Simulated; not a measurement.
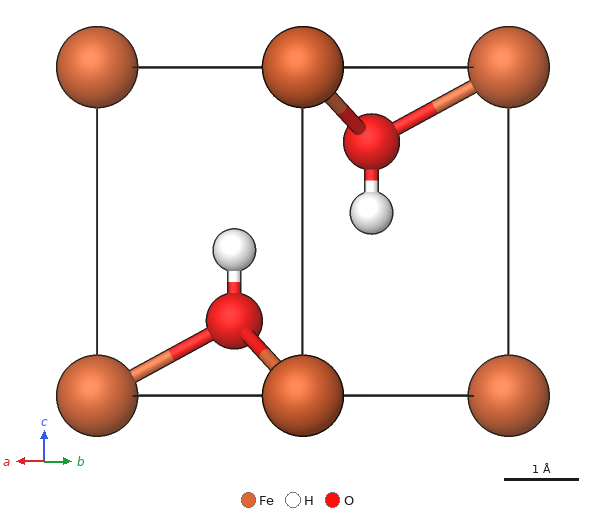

A ball-and-stick rendering, viewed along [110]. Atoms at the boundary of the conventional unit cell (the box) are drawn once for each face, edge or corner they touch.

The cell is given by a = 3.24 Å, b = 3.24 Å, c = 4.49 Å, α = 90.00°, β = 90.00°, γ = 120.00°.

Pairs joined by sticks: Fe–O up to 2.57 Å, H–O up to 1.27 Å (cut-off distances).

The composition is FeH₂O₂.

Q: What is O bonded to?

A: Three Fe and one H in a distorted tetrahedral arrangement (about 2.1 Å to Fe, 1.0 Å to H).

Q: What is the coordination of H?

A: One O at about 1.0 Å.

Q: How far does the bonding extend?

A: The bonds build FeH2O2 layers parallel to (001).

The structure comes from a structure listed in the Materials Project. Earlier steps of the study may have refined or changed the cell and positions. A calculation with the program used it as input.

Time and hardware: the PBE single point behind this (5 atoms in its input) needed 3.4 s of wall time on one thread of Arm Neoverse V2, with a peak memory of 0.3 GiB. The host was shared with other jobs. The program was a development build.
